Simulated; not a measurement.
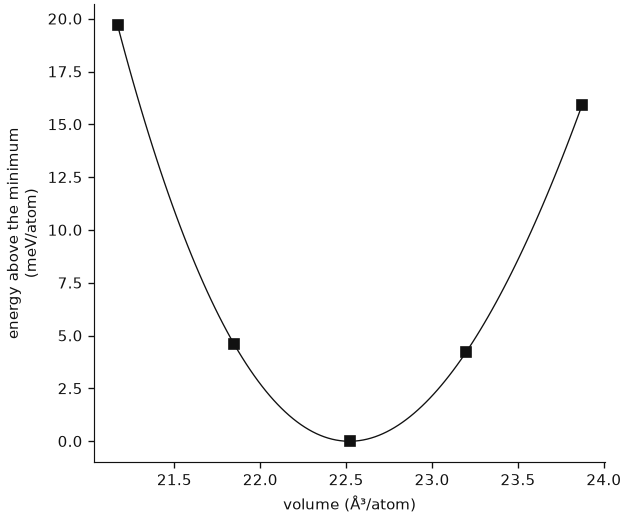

The picture above shows the energy above the minimum against volume for ZnGeAs₂, space group P-4m2 (No. 115).

The given structure:
```
CELL_PARAMETERS angstrom
3.98059 0.00000 0.00000
0.00000 3.98059 0.00000
0.00000 0.00000 5.68506
ATOMIC_POSITIONS crystal
Zn 0.50000 0.50000 0.00000
Ge 0.00000 0.00000 0.50000
As 0.50000 0.00000 0.75649
As 0.00000 0.50000 0.24351
```

How it was computed, with an electronic-structure code: third-order Birch-Murnaghan fit to density functional energies at scaled volumes of the given relaxed cell, shape and atoms relaxed at each volume (as far as symmetry leaves them free); energies count from the fitted minimum; plane waves with PAW datasets, Γ-centred k mesh. Level: r2SCAN, no spin polarisation.

| setting | value |
| --- | --- |
| wave cutoff | 500 eV |
| k mesh | 10×10×8 |
| occupations | Gaussian |
| smearing width | 0.1 eV |

From this curve and the settings, what does the calculation give for the pressure at the same points?

The pressure falls from 4.95 GPa at volume 21.169 Å³/atom to −3.56 GPa at 23.871 Å³/atom, and changes sign near 22.52 Å³/atom.

```
volume (Å³/atom)  pressure (GPa)
          21.169            4.95
          21.844            2.27
          22.520            0.00
          23.196           -1.93
          23.871           -3.56
```

Wall-clock times with 4 atoms in the input, where recorded: r2SCAN fixed-volume relaxation (4 runs), 95 s to 1.9 min each; r2SCAN cell relaxation, 3.6 min. They ran on one thread of Intel Xeon 6975P-C (Granite Rapids). The times give a sense of scale, and aren't a controlled comparison. The hosts were shared, so the times are rough. The program was a development build.
